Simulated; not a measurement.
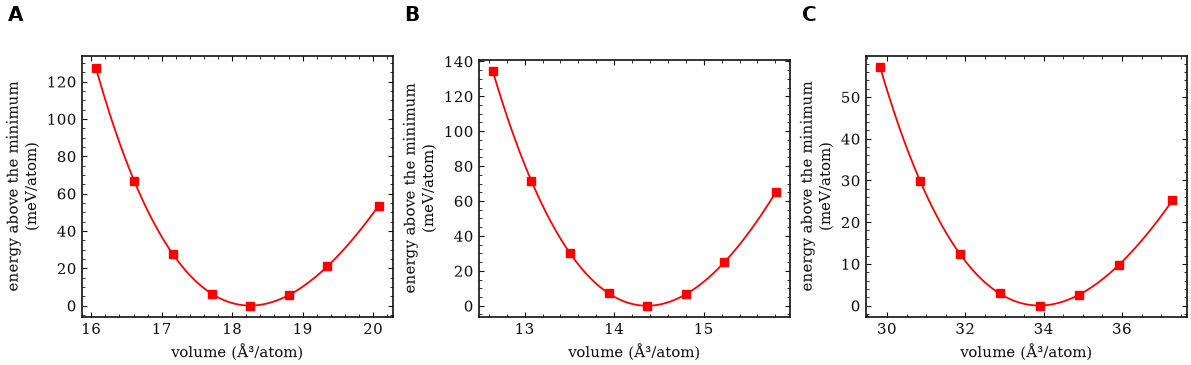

Each panel shows the energy above the minimum against volume for one of these solids: CdAu, Pm-3m (No. 221); CsHgBr₃, Pm-3m (No. 221); ZrB, Fm-3m (No. 225).

How it was computed, with an electronic-structure code: third-order Birch-Murnaghan fit to density functional energies at scaled volumes of the given relaxed cell, shape and atoms relaxed at each volume (as far as symmetry leaves them free); energies count from the fitted minimum; plane waves with PAW datasets, Γ-centred k mesh. Level: PBEsol, no spin polarisation.

Match the panels to the solids.

A is CdAu (energy above the minimum from 0.0 meV/atom to 127.5 meV/atom, V0 18.25 Å³/atom, B0 117 GPa); B is ZrB (energy above the minimum from 0.0 meV/atom to 134.3 meV/atom, V0 14.37 Å³/atom, B0 169 GPa); C is CsHgBr₃ (energy above the minimum from 0.0 meV/atom to 57.1 meV/atom, V0 33.88 Å³/atom, B0 28.9 GPa).

Timing: 24 of the runs behind this (inputs of 2 to 5 atoms) took 1.9 to 20 s of wall time each (median 3.4 s), on 1 to 4 threads of various AMD EPYC and Arm Neoverse processors. The hosts were shared with other jobs. The program was a development build.
